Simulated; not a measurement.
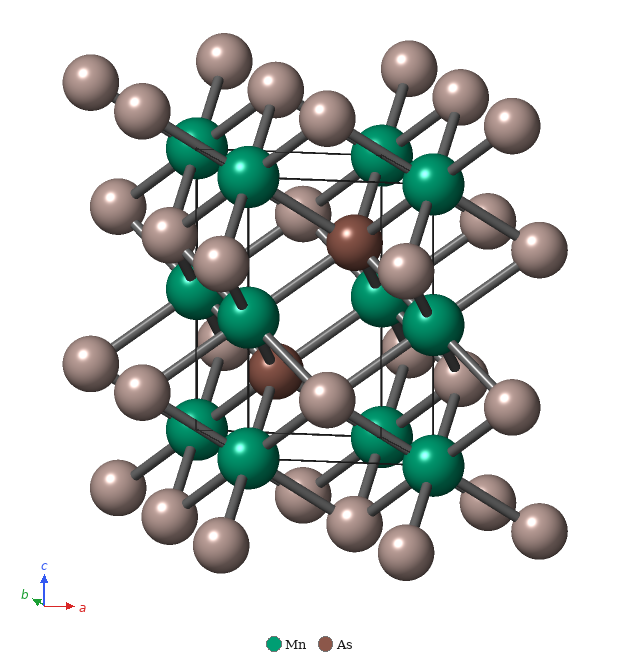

The crystal in a ball-and-stick representation, seen slightly off an axis. The parallelepiped is the conventional unit cell. Periodic images bonded to atoms of the box are shown as well, in fainter colours. Cell: a = 3.57 Å, b = 3.57 Å, c = 5.33 Å, α = 90.00°, β = 90.00°, γ = 120.00°.

Provenance: a structure as deposited in the Crystallography Open Database. Earlier steps of the study may have refined or changed the cell and positions. It was the input of a calculation with the program.

> Summary of the structure:

It has the composition MnAs. Space group: P6_3/mmc (No. 194). Lattice: primitive hexagonal. Type of structure: nickel arsenide (NiAs) type. With Z = 2, the cell contains 2 Mn, 2 As. Mn bonds to six As in an octahedral arrangement at about 2.5 Å. Each As atom has six Mn in a distorted trigonal prismatic arrangement at about 2.5 Å around it. Some metal-metal contacts may not be counted. The bonds build a three-dimensional framework.

Results below were computed with DFT PBEsol, scalar-relativistic, plane waves, PAW; the settings were plane waves to 420 eV, a 12×12×8 mesh of k-points, Gaussian smearing of 0.1 eV, collinear spins.

> Which atoms carry magnetic moments in this run, and how do they order?

The state reached is ferromagnetic. Sizes: Mn 2.4 μB; net moment 4.9 μB in the run's cell of 4 atoms.

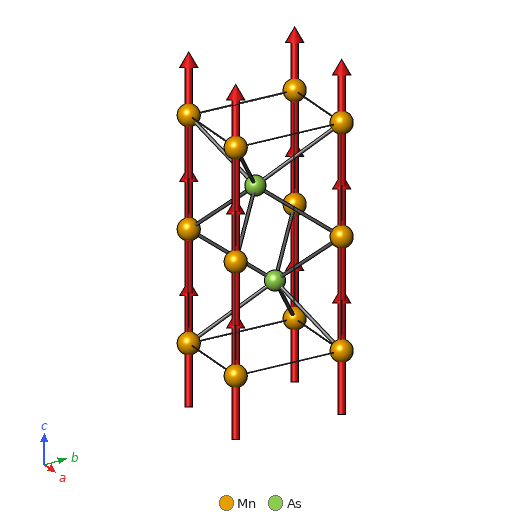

Site moments above 0.25 μB as arrows, small induced ones on non-metal atoms left out (red along the largest or up, blue against, purple across). The run's cell of 4 atoms is drawn.

> How large a gap does the method give, if there is one?

No gap: in this calculation bands cross the Fermi level.

> Predict the Bader charges.

Mn +0.56 e; As -0.56 e.

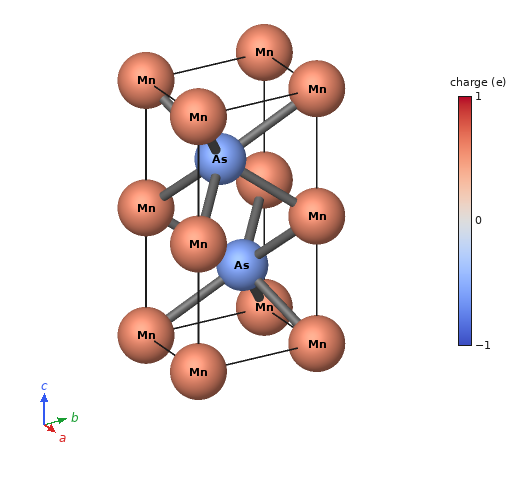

The atoms coloured by those charges. The run's cell of 4 atoms is drawn.

> Do the forces and the stress vanish for this geometry?

Yes. All forces vanish to within 0.01 eV/Å. The pressure is 0.0 GPa, close to zero.

Run time: a run of the calculation behind this (4 atoms in its input, 2 SCF iterations) needed 4.1 min of wall time on one thread of Intel Xeon at 2.5 GHz (Skylake/Cascade Lake), with a peak memory of 0.75 GiB. Launch command: `dft run input.yaml --threads 1 --pin off --max-ram 2560MiB --backend cpu --events-out ev --progress --plain --runs-dir out`. The host was shared, and the program was a development build.
